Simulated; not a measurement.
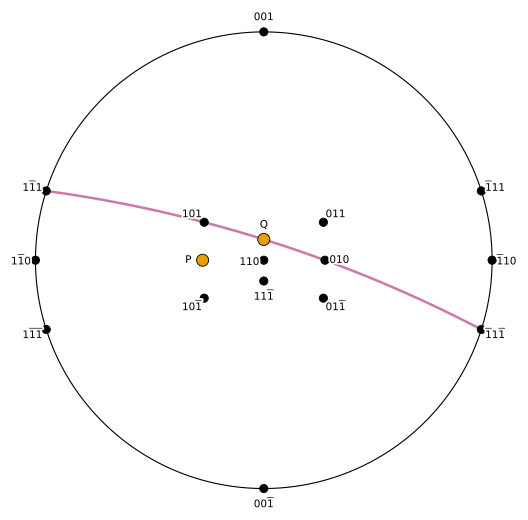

Crystal: P, the input geometry of an electronic-structure calculation (not necessarily at equilibrium). Stereographic projection of plane normals (upper hemisphere) centred on (1 1 0). The drawing is computed from the coordinates (standard cell, symmetry found to 0.002 Å).

a = 3.451 Å, b = 3.451 Å, c = 9.389 Å, α = 90.00°, β = 90.00°, γ = 120.00°.

Index the poles marked P, Q.

P is (1 0 0), in four indices (1 0 −1 0), 30.0° from the centre; Q is (1 1 1), in four indices (1 1 −2 1), 10.4° from the centre.

Which zone does the coloured great circle trace?

The zone [1 0 −1]: its poles satisfy h − l = 0.

What is the angle between the normals of (0 1 0) and (1 0 −1), and what are their d_hkl = 1/|g|?

61.5°; d = 2.989 Å and 2.848 Å.

A run of the PBEsol single point behind this (2 atoms in its input) took 5.9 s (wall time) on one thread of AMD EPYC 9R45 (Zen 5), with a peak memory of 0.48 GiB. The host was shared, so the time is rough. The program was a development build.
